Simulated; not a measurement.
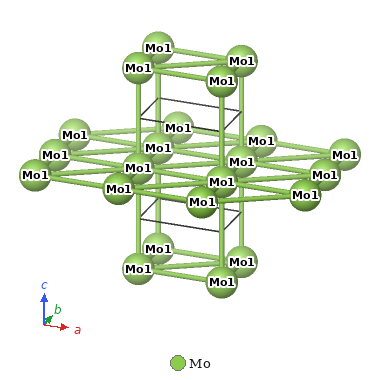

The system is Mo (P6/mmm, No. 191; 1 atom in the cell); the picture shows the reference structure. 
- The cell is strained homogeneously, by one strain along x and y and another along z, with fractional coordinates fixed (x along [1 0 0], z along [0 0 1] of the conventional cell).
- First axis: strain along x and y. Second axis: strain along z.
- The scan uses a 5 × 5 grid.
- Energies: meV/atom, counted from the unstrained cell.
- The reference cell is the one listed in the database, not relaxed at this level.
- The calculation used DFT PBEsol, scalar-relativistic, plane waves, PAW. Settings: cutoff 420 eV, k-mesh 18×18×18, gaussian smearing 0.15 eV, no spin polarisation.

Its coordinates:

```yaml
crystal:
  lattice:
    - [2.73551, 0.00000, 0.00000]
    - [-1.36776, 2.36902, 0.00000]
    - [0.00000, 0.00000, 2.55518]
  atoms:
    - { symbol: Mo, position: [0.00000, 0.00000, 0.50000] }
```

Range: strain along x and y from −5.0 to 5.0 %; strain along z from −5.0 to 5.0 %.

**Predict the map.**

The lowest grid point is at strain along x and y = 0.0 %, strain along z = −2.5 %, −9 meV/atom from the unstrained cell. It is the only kind of minimum in the scanned range. The highest grid point, strain along x and y = 5.0 %, strain along z = 5.0 %, lies 280 meV/atom above the lowest.

```tsv
strain along z ↓, strain along x and y →	−5.0	−2.5	0.0	2.5	5.0
5.0	183	97	90	153	271
2.5	159	53	34	87	194
0.0	153	31	0	40	134
−2.5	175	38	−9	15	92
−5.0	233	77	12	17	75
```

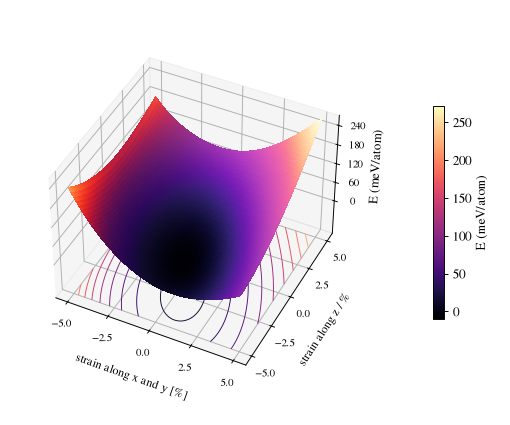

Drawn: a relief with its contours projected below. Between grid points the surface is interpolated.
